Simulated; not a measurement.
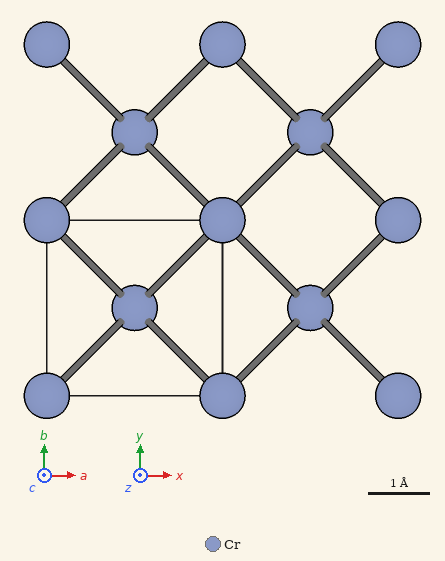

A crystal of Cr (Im-3m): the cell is strained along x alone, with the atoms kept at their fractional coordinates. x, y and z are the Cartesian axes of the input. The picture shows the reference cell. Style: ball-and-stick. Shown: the conventional cell (2 times the calculation's cell), repeated 2 × 2 × 3 with one cell outlined, along the c axis. Lengths and directions refer to the drawn axes.

Computed with an electronic-structure code, DFT PBE, scalar-relativistic, plane waves, PAW. Settings: plane-wave cutoff 420 eV; k-point mesh 24 × 24 × 24; occupations gaussian; smearing width 0.15 eV; no spin polarisation. Energies (free energies at the smearing named) are counted from the cell as listed in its source, which wasn't relaxed.

Input
```yaml
crystal:
  lattice:
    - [-1.44195, 1.44195, 1.44195]
    - [1.44195, -1.44195, 1.44195]
    - [1.44195, 1.44195, -1.44195]
  atoms:
    - { symbol: Cr, position: [0.0, 0.0, 0.0] }
basis:
  ecutwfc: 420
kpoints:
  mp_grid: { grid: [24, 24, 24] }
hamiltonian:
  xc: pbe
scf:
  occupations: { method: gaussian, width: 0.15 }
output:
  forces: true
  stress: true
  eigenvalues: true
```

Run as
```bash
dft run input.yaml --threads 1 --pin off --max-ram 1228MiB --backend cpu --events-out ev --progress --plain --runs-dir out
```

> Give the energy at each point (the strain: −0.100, −0.050, 0.000, 0.025, 0.075).

| strain | ΔE (meV/atom) |
| --- | --- |
| −0.100 | 135.7 |
| −0.050 | 12.4 |
| 0.000 | 0.0 |
| 0.025 | 26.3 |
| 0.075 | 126.6 |

The lowest computed point lies at the strain 0.00 (0.0 meV/atom). The unrelaxed reference is under a pressure of −8.9 GPa, which tilts the curve. The distortion takes the space group from Im-3m to I4/mmm. At the strain −0.10 the cell of the drawing goes a 2.884 → 2.596 Å.

Run times: 5 of the runs behind this (PBE single point) took 3.5 to 9.5 s of wall time each (median 8.6 s), on one thread of Arm Neoverse V2 (where recorded). Some hosts were shared, and the program was a development build.
